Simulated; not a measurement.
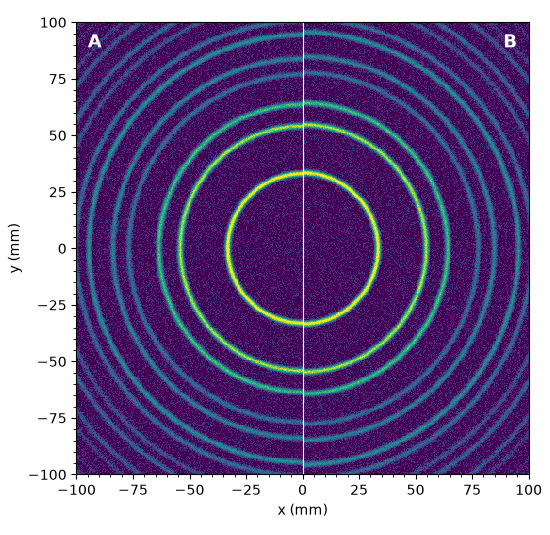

Simulated X-ray powder rings on a flat area detector normal to the beam: λ = 0.2066 Å, sample-to-detector distance 510 mm, axes in mm from the beam centre, beam polarised horizontally, for a fine-grained powder without texture. Kinematic intensities with B = 1.0 Å² for all atoms, without absorption; brightness goes as intensity to the power 0.5, clipped at the top, with counting noise. Reflections closer than the ring width show as one ring. The left and right halves show two different samples, each scaled to its strongest ring.

Both are Si in Fd-3m, with cells of different size. Origins: A, coordinates from a relaxation with DFT, BLYP, plane waves (420 eV) with PAW, scalar-relativistic; B, the end point of a relaxation with the program, DFT, PBE, plane waves (420 eV) with PAW, scalar-relativistic.

### Which half has the larger cell, and by how much?

Half A: the volume of B is 3.3 % smaller than that of A, and a larger cell draws the rings inwards on average.
A: a = 5.533 Å, b = 5.533 Å, c = 5.533 Å, α = 90.00°, β = 90.00°, γ = 90.00°; 111 at 33.0 mm (d = 3.19 Å), 220 at 54.1 mm (d = 1.956 Å), 311 at 63.5 mm (d = 1.668 Å), 400 at 76.8 mm (d = 1.383 Å).
B: a = 5.471 Å, b = 5.471 Å, c = 5.471 Å, α = 90.00°, β = 90.00°, γ = 90.00°; 111 at 33.4 mm (d = 3.16 Å), 220 at 54.7 mm (d = 1.934 Å), 311 at 64.3 mm (d = 1.650 Å), 400 at 77.7 mm (d = 1.368 Å).

Wall-clock times with 2 atoms in the input: BLYP relaxation, 0.68 s on 4 threads; PBE relaxation, 2.7 s on one thread. The processor wasn't recorded. The times give a sense of scale, and aren't a controlled comparison. The program was a development build.
